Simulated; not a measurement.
# A point defect in InSe: what the electrons do

Supercell: a = 12.35 Å, b = 12.35 Å, c = 13.75 Å, α = 111.63°, β = 115.28°, γ = 96.56°.

Theory: DFT PBE, scalar-relativistic, plane waves, PAW.

Core electrons are frozen (PAW), so the maps are meaningful between the atoms, not at the nuclei.

Part 1: The defect

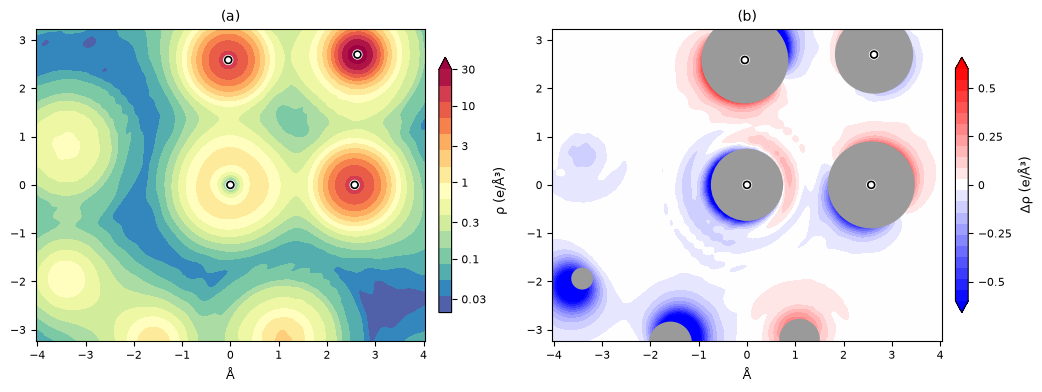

A point defect in InSe, in a 64-site supercell (relaxed): (a) valence pseudo-density and (b) its difference from the perfect crystal, on a plane through the defect site (centre) and two of its neighbours; periodic copies of the defect may show near the edges. Circles mark nuclei; grey discs cover the cores in (b).

Host space group C2/m; k mesh 1×1×1 (Γ alone, too coarse to place levels well against the band edges), Gaussian smearing of 0.05 eV; spin-polarised. The defect started at one place with small seeded moments; other sites and spin states weren't tried.

Which defect is it: S on a selenium site, interstitial Li or a selenium vacancy?

Answer. S on a selenium site: the site holds an atom whose density differs from that of its host twins. Counted by group, the number of valence electrons is unchanged (the map also holds the semicore shells that the PAW files keep).

Part 2: States near the Fermi level

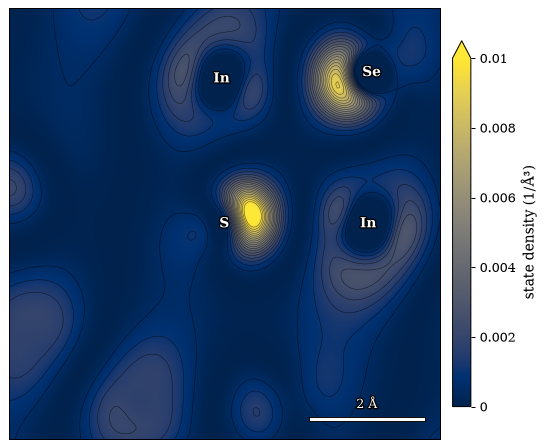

*S on a selenium site in InSe (64-site supercell, relaxed). Density of the Kohn–Sham states between +0.61 and +0.67 eV from the Fermi level (set midway between the highest filled and lowest empty level), scaled to one electron: a map on a plane through the defect site (centre) and two of its neighbours; periodic copies of the defect may show near the edges.*

Is this a localised defect state, and where does it sit?

Answer. The summed density of these states is spread over much of the cell: under 10 % lies on the four atoms within 2.6 Å of the site, out of 64.
Shares are sums over atomic cells sized by the Bader volumes.
Projected on a minimal set of atomic orbitals, a measure other than the cells, its character is In 5s (50 %) and Se 4p (35 %).
The window holds 2 spin-orbitals, empty.
The perfect supercell's gap on this k mesh is 1.4 eV (semilocal functionals narrow gaps, and a coarse mesh can miss the band edges).

Part 3: Another window

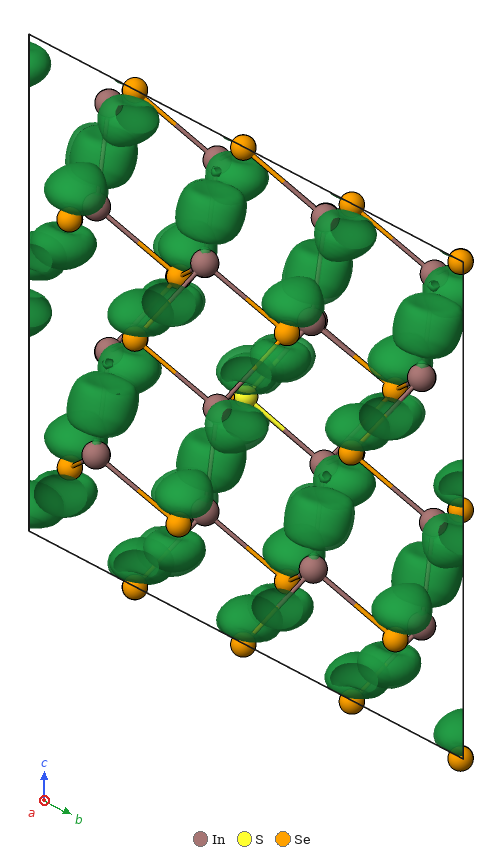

S on a selenium site in InSe (64-site supercell, relaxed). Density of the Kohn–Sham states between −0.67 and −0.61 eV from the Fermi level (set midway between the highest filled and lowest empty level), scaled to one electron: green surface at 0.002 1/Å³, in the supercell (defect at the centre) seen along the a axis.

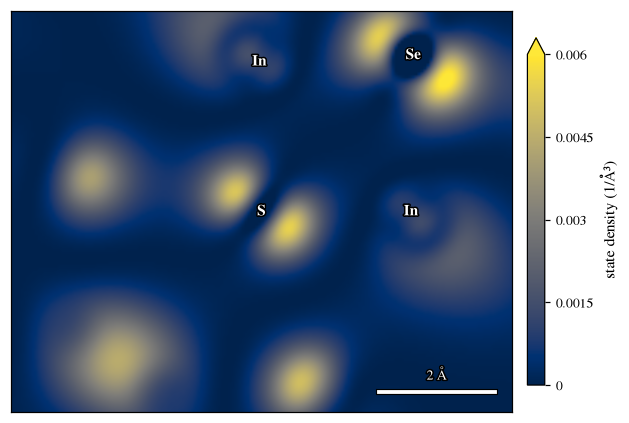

The same field as a map on a plane through the defect site (centre) and two of its neighbours; periodic copies of the defect may show near the edges.

Is this a localised defect state, and where does it sit?

Answer. The summed density of these states is spread over much of the cell: under 10 % lies on the four atoms within 2.6 Å of the site, out of 64.
Shares are sums over atomic cells sized by the Bader volumes.
Projected on a minimal set of atomic orbitals, a measure other than the cells, its character is Se 4p (65 %) and In 5p (30 %).
The window holds 2 spin-orbitals, filled.
The perfect supercell's gap on this k mesh is 1.4 eV (semilocal functionals narrow gaps, and a coarse mesh can miss the band edges).

Part 4: Changing the charge

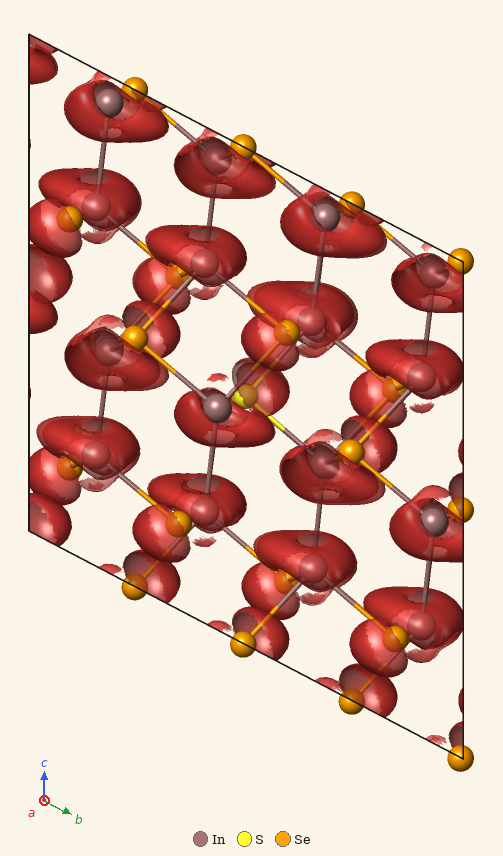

S on a selenium site in InSe (64-site supercell, charge −1 at the neutral defect's positions). Change of density from the neutral defect, for each electron added, positive where density is gained: red surfaces at +0.0015, none at −0.0015 1/Å³, in the supercell (defect at the centre) seen along the a axis (the regions close to the nuclei are left out). Cores are masked to 0.9 Å (In), 0.7 Å (S) and 0.8 Å (Se).

Host space group C2/m; k mesh 1×1×1 (Γ alone, too coarse to place levels well against the band edges), Gaussian smearing of 0.05 eV; spin-polarised; the charge is compensated by a uniform background, with no correction for the cell's size. The defect started at one place with small seeded moments; other sites and spin states weren't tried.

Where does the charge come from or go?

Answer. The map is the change of the whole density, so it holds the host's screening as well as the carrier: under 10 % of it stands above the even share that like atoms far from the site hold, and under 10 % lies on the four atoms within 2.6 Å of the site, out of 64.
- Shares are sums over atomic cells sized by the Bader volumes.
- Neither charge state keeps a moment in this calculation; in the one with an odd electron count both spins share partly filled bands, which isn't shown to be the ground state.
- The charged cell has no gap at its Fermi level and the moment changes by less than the charge: the charge is exchanged largely with partly filled bands or levels, so in this small cell it isn't a clean charge state of the defect, whatever the isolated defect does.

Run times: 100 s (neutral defect), 12 s (perfect supercell), 50 s (state densities) and 100 s (charged defect), on 8 threads of Arm Neoverse V2, with other jobs on the host.
